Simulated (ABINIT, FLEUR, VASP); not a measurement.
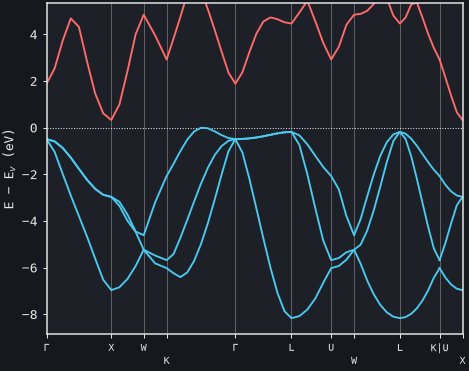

Band structure. Energies are counted from the top of the valence band. The path has few k points, so lines between them are rough.

> Which of these calculations gave it?
A. antifluorite-type Li₂O, space group Fm-3m (No. 225), 3 atoms in the primitive cell (cubic a = 4.654 Å); AM05
B. Li, space group P4/mmm (No. 123), 3 atoms in the cell (a = 5.334 Å, c = 2.803 Å (tetragonal axes)); BLYP
C. rocksalt GaN, space group Fm-3m, 2 atoms in the primitive cell (cubic a = 4.270 Å); PBEsol

C. A semiconductor. The gap along this path is 0.33 eV and indirect, from the valence-band top between K and Γ to the conduction-band bottom at X; the smallest direct gap is 2.37 eV, at Γ. The direct gaps are 9.46 eV at W, 3.30 eV at X and 5.00 eV at U. A face-centred cubic lattice: the path Γ–X–W–K–Γ–L–U–W–L–K|U–X runs through the special points of its Brillouin zone.

Computed with FLEUR MaX-R8.1 (later development tree): PBEsol, all-electron, no spin polarisation, no spin-orbit coupling, 11×11×11 k mesh, Fermi-Dirac smearing of 0.05 eV.

LDA, GGA and most meta-GGA functionals understate gaps. The usual form of GaN is wurtzite.

Wall time: AM05 band structure in ABINIT (3 atoms), 41 s on one thread of Arm Neoverse V1. The times give a sense of scale. The hosts were shared, so the times are rough.
